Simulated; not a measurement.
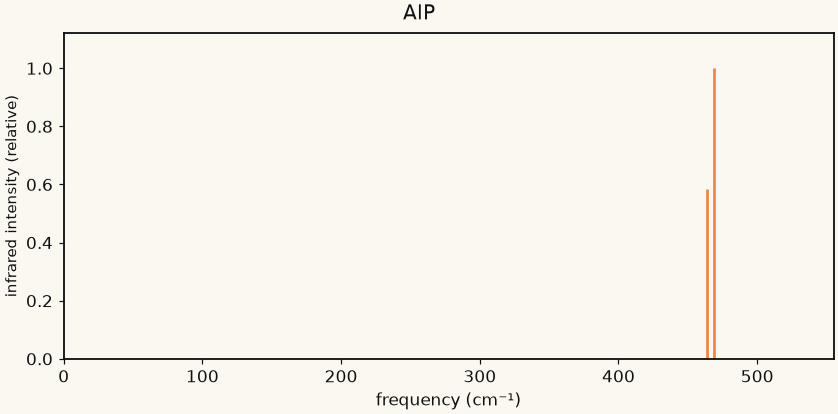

The plot gives the computed infrared spectrum of the zone-centre phonons for AlP, space group P6_3mc (No. 186). The spectrum is scaled to its strongest line. These are zero-field (TO) frequencies; inactive modes don't show.

The given structure:
```yaml
crystal:
  lattice:
    - [3.78205, 0.00000, 0.00000]
    - [-1.89102, 3.27535, 0.00000]
    - [0.00000, 0.00000, 6.21456]
  atoms:
    - { symbol: Al, position: [0.33333, 0.66667, 0.00026] }
    - { symbol: Al, position: [0.66667, 0.33333, 0.50026] }
    - { symbol: P, position: [0.33333, 0.66667, 0.37474] }
    - { symbol: P, position: [0.66667, 0.33333, 0.87474] }
```

Calculation: infrared-active and silent optical phonons at the zone centre of an insulator with atoms at rest in the given cell, intensity summed over the level, zero macroscopic field, imaginary frequencies are negative, field response on a mesh refined by the program; PAW. Level: PBE, no spin polarisation.

- wave cutoff: 420 eV
- k mesh: 12×12×6
- occupations: fixed
- pressure: 8 GPa

Question: Which are the strongest infrared lines?

Answer: The strongest infrared line is at 468.8 cm⁻¹, followed by 463.8 (58 % of it).

The computed values:

| frequency (cm⁻¹) | degeneracy | infrared ((D/Å)²/amu) |
| --- | --- | --- |
| 88.5 | 2 | 0 |
| 344.1 | 1 | 0 |
| 436.2 | 1 | 0 |
| 459.3 | 2 | 0 |
| 463.8 | 1 | 17.2 |
| 468.8 | 2 | 29.4 |

Timing: the PBE phonon run behind this took 3.8 min of wall time on one thread of Arm Neoverse V1, with a peak memory of 1.1 GiB. Launch command: `dft run input.yaml --threads 1 --pin off --max-ram 3072MiB --backend cpu --events-out ev --progress --plain --runs-dir out`. The host was shared, so the time is rough. The program was a development build.
